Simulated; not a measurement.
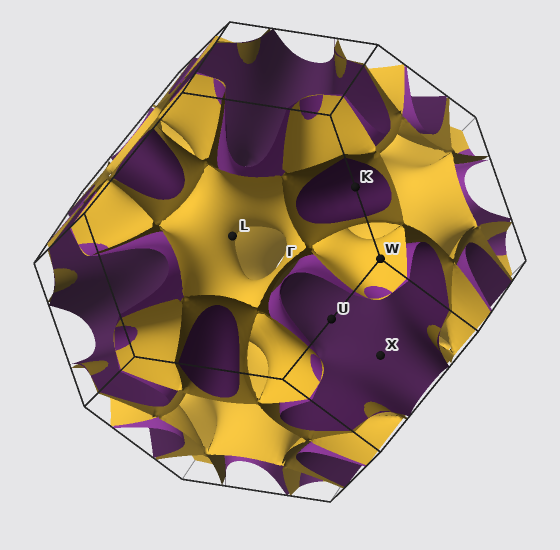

A computed Fermi surface in the first Brillouin zone. Each colour is one band. The brighter face of a sheet looks towards empty states.

Q: Which Bravais lattice has this zone?

A: Face-centred cubic.

Q: What do the sheets look like?

A: The yellow sheet: a multiply connected open sheet, with filled and empty regions both running through the repeated zones in all directions (the band is filled at X and empty at Γ, L and W).
The pink sheet: an open network that joins neighbouring zones in all directions (the band is filled at X and empty at Γ, L and W).
The shape of the surface of the pink sheet changes its kind within 0.05 eV of this level, so small parts may appear, vanish, join or separate.

The surface was computed for GdMg3 in space group Fm-3m; other compounds with the same structure and electron count can look alike.

Level of theory: DFT PBE, scalar-relativistic, plane waves, PAW; levels and slopes on a dense k mesh at the converged density. Collinear spin polarisation. The levels come from a k mesh of 28×28×28 points. The geometry was not relaxed.

The f electrons are treated as band states by a semilocal functional, which places them too near the Fermi level in most such compounds. The run ends with a net moment of 7.2 μB a cell, the order reached from its starting moments, not necessarily the lowest. Spin-orbit coupling is left out; with Gd it can split, shift or remove sheets. Necks and pockets thinner than about two mesh steps aren't resolved, so separate pockets may in truth be joined.

The run behind this (4 atoms in its input) took 83 s (wall time) on one thread of Intel Xeon 6975P-C (Granite Rapids), with a peak memory of 1.7 GiB. The command was `dft run input.yaml --threads 1 --pin off --max-ram 3072MiB --backend cpu --events-out ev --progress --plain --runs-dir out`. The host was shared with other jobs. The program was a development build.
